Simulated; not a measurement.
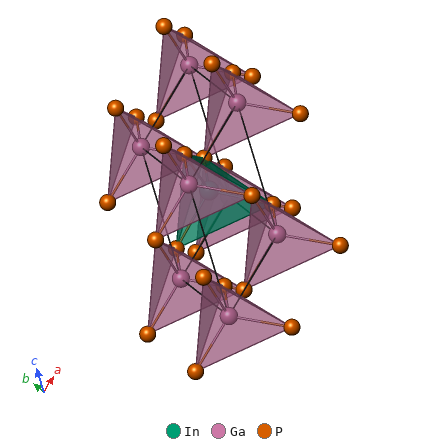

System: InGaP₂, space group R3m (No. 160). The picture shows the cell.

Input of the run:
```
crystal:
  lattice:
    - [2.0267135241, 1.1701235987, 6.6455127373]
    - [-2.0267135241, 1.1701235987, 6.6455127373]
    - [0.0, -2.3402471974, 6.6455127373]
  atoms:
    - { symbol: In, position: [0.5005225286, 0.5005225286, 0.5005225286] }
    - { symbol: Ga, position: [0.0002202283, 0.0002202283, 0.0002202283] }
    - { symbol: P, position: [0.1194967965, 0.1194967965, 0.1194967965] }
    - { symbol: P, position: [0.6297594466, 0.6297594466, 0.6297594466] }
basis:
  ecutwfc: 420
kpoints:
  mp_grid: { grid: [12, 12, 12] }
hamiltonian:
  xc: pbe
scf:
  occupations: { method: fixed }
output:
  forces: true
  stress: true
  eigenvalues: true
  polarization: {}
elastic:
  mode: clamped_ion
  stencil: two_point
```

Launched with:
```bash
dft run input.yaml --threads 2 --pin off --max-ram 7168MiB --backend cpu --events-out ev --progress --plain --runs-dir out
```

Calculation: proper piezoelectric stress tensor of an insulator from Berry phases at small strains, Voigt columns xx yy zz yz xz xy, Cartesian axes of the cell vectors; plane waves with PAW datasets, Γ-centred k mesh. Level: PBE, no spin polarisation.

```json
{"setting": "wave cutoff", "value": "420 eV"}
{"setting": "k mesh", "value": "12×12×12"}
{"setting": "occupations", "value": "fixed"}
{"setting": "pressure", "value": "0 GPa"}
{"setting": "ions", "value": "clamped"}
{"setting": "strain amplitude", "value": "0.002"}
```

Describe the result: the piezoelectric tensor e in Voigt notation.

The largest component is e33 = −0.940 C/m². Eight components exceed 1 % of the largest: e15 = 0.491, e16 = −0.694, e21 = −0.694, e22 = 0.694, e24 = 0.491, e31 = 0.492, e32 = 0.492, e33 = −0.940 C/m².

```tsv
	xx	yy	zz	yz	xz	xy
x	0.000	0.000	0.000	0.000	0.491	-0.694
y	-0.694	0.694	0.000	0.491	0.000	0.000
z	0.492	0.492	-0.940	0.000	0.000	0.000
```

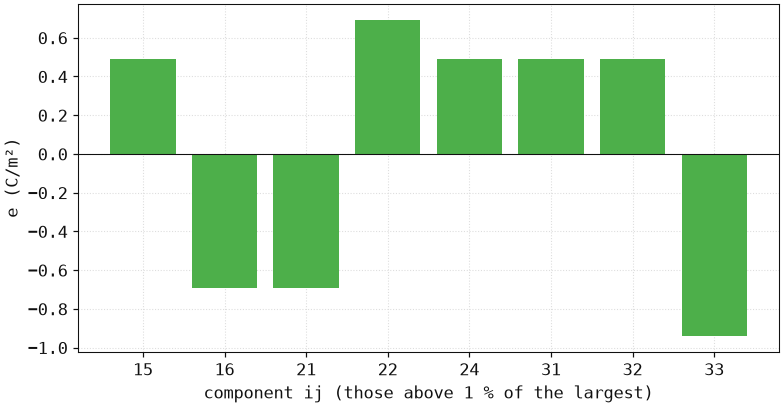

Keep in mind: a crossing between the sampled k points may be missed.

Cost: the PBE elastic-constant run behind this (4 atoms in its input) needed 10 min on 2 threads of Intel Xeon at 2.7 GHz, with a peak memory of 1.7 GiB. The host was shared with other jobs. The program was a development build.
